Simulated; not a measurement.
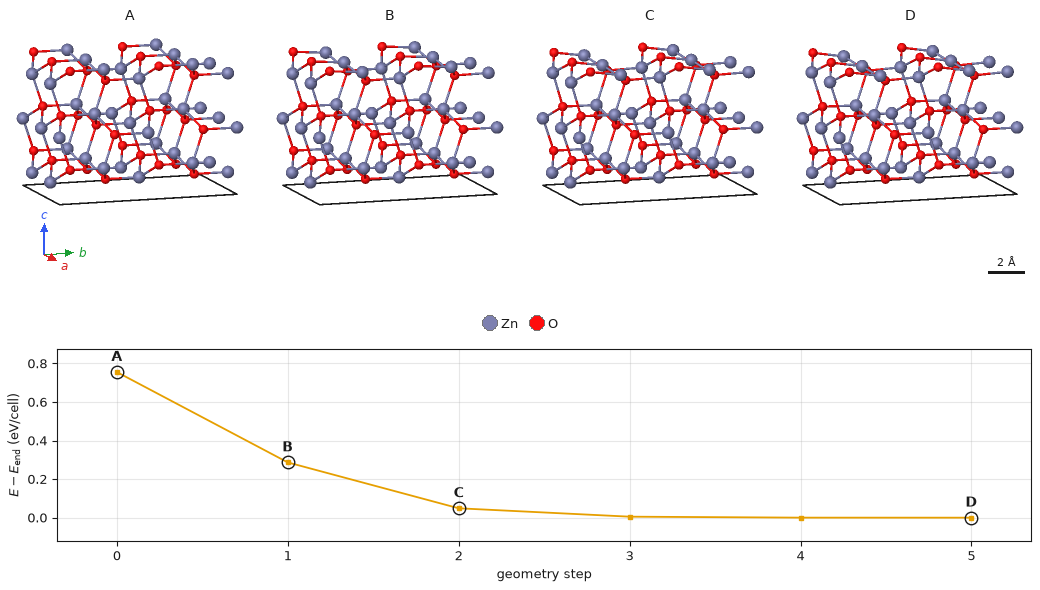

Frames of a constrained relaxation of a slab of composition ZnO (cut from the P6_3mc phase), marked on the history of the run. Style: ball-and-stick. Shown: the 1 × 2 repeat of the cell, outlined in the plane, without the vacuum (origin shifted), slightly off an axis.

Case: clean slab, lower planes held. The slab is the (1 0 0) face of ZnO. 12 atoms are held fixed.

All numbers below come from an electronic-structure code, DFT PBE, scalar-relativistic, plane waves, PAW. (plane-wave cutoff 420 eV; k-point mesh 3 × 3 × 1; occupations gaussian; smearing width 0.05 eV; no spin polarisation; dipole correction; atoms relaxed in a fixed cell; force threshold 0.03 eV/Å; at most 70 steps)

Describe the path.

Over 5 geometry steps the energy falls by 0.755 eV per cell of the calculation. Largest force component left free by the constraints: 1.4 eV/Å at the start, 0.023 eV/Å at the end. The largest moves, 0.42 Å, are those of Zn atoms. Largest moves by element: Zn 0.42 Å, O 0.07 Å. The lattice vectors keep their values. Among the contacts that change: O–Zn 2.007 → 1.863 Å, O–Zn 1.999 → 2.103 Å, O–Zn 1.999 → 1.931 Å, O–Zn 1.999 → 2.061 Å. Among the angles between lasting bonds that change: Zn–O–Zn 110.3° → 99.0°, O–Zn–O 108.7° → 118.6°, Zn–O–Zn 108.7° → 114.7°. Cost: 99 s on 4 threads of Arm Neoverse V2, on a shared host, peak memory 1.9 GiB. From step 0 to 1: Zn atoms move most (0.17 Å), energy −0.469 eV per cell of the calculation. From step 1 to 2: Zn atoms move most (0.19 Å), energy −0.238 eV per cell of the calculation. From step 2 to 5: Zn atoms move most (0.07 Å), energy −48.7 meV per cell of the calculation.

```json
{"step": "0", "E − E(0), meV/atom": "0.00", "largest force component, eV/Å": "1.3756"}
{"step": "1", "E − E(0), meV/atom": "-19.53", "largest force component, eV/Å": "0.8349"}
{"step": "2", "E − E(0), meV/atom": "-29.45", "largest force component, eV/Å": "0.6813"}
{"step": "3", "E − E(0), meV/atom": "-31.26", "largest force component, eV/Å": "0.1414"}
{"step": "4", "E − E(0), meV/atom": "-31.47", "largest force component, eV/Å": "0.0310"}
{"step": "5", "E − E(0), meV/atom": "-31.48", "largest force component, eV/Å": "0.0225"}
```
